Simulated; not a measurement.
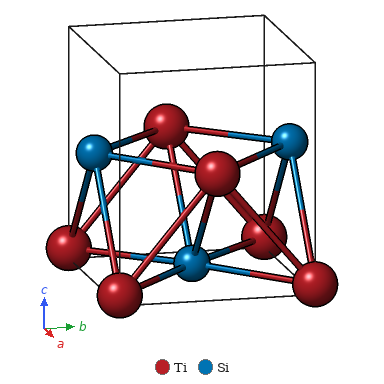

System: TiSi, space group Amm2 (No. 38). The picture shows the conventional cell.

Starting cell:
```yaml
crystal:
  lattice:
    - [3.79895, 0.00000, 0.00000]
    - [0.00000, 1.80670, 2.13948]
    - [0.00000, -1.80670, 2.13948]
  atoms:
    - { symbol: Ti, position: [0.00000, 0.04484, 0.04484] }
    - { symbol: Si, position: [0.50000, 0.55666, 0.55666] }
```

How it was computed, with an electronic-structure code: plane-wave DFT, no spin polarisation; energies at scaled volumes of the given cell, shape and fractions fixed, counted from the fit's minimum, third-order Birch-Murnaghan fit. Level: LDA.

k mesh 7×10×10; occupations Fermi–Dirac; smearing width 0.05 eV; potentials built-in PAW; wave cutoff 420 eV; density cutoff 1680 eV.

What does the calculation give for the energy and pressure against volume? The volume takes the values 13.80, 14.10, 14.39, 14.68, 14.98, 15.27, 15.57 Å³/atom.

A third-order Birch–Murnaghan fit gives V0 = 13.86 Å³/atom, B0 = 155 GPa and B′ = 4.1. The energy rises from 0.09 meV/atom at volume 13.80 Å³/atom to 83.72 meV/atom at 15.57 Å³/atom. The pressure falls from 0.57 GPa at volume 13.80 Å³/atom to −14.21 GPa at 15.57 Å³/atom, and changes sign near 13.86 Å³/atom.

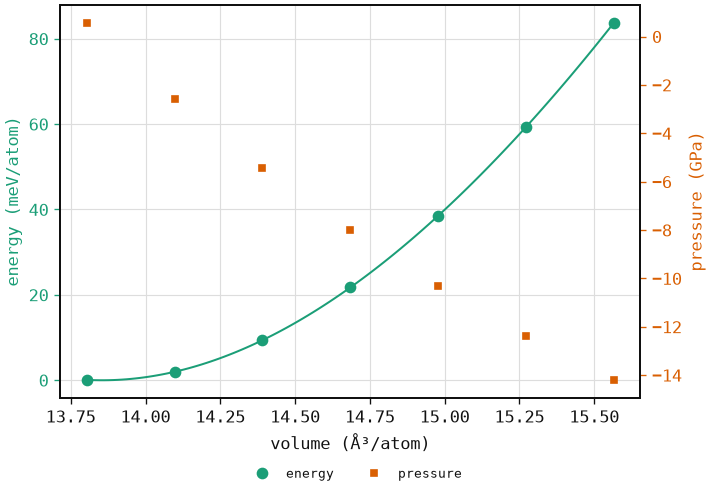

Note: the fit and the printed pressures don't fully agree, or the minimum lies near the end of the range; shape and atomic fractions are frozen while scaling, which makes layered, chain and framework solids too stiff.

The LDA equation of state behind this (2 atoms in its input) took 20 s (wall time) on 2 threads of Arm Neoverse V1. The host was shared with other jobs. The program was a development build.
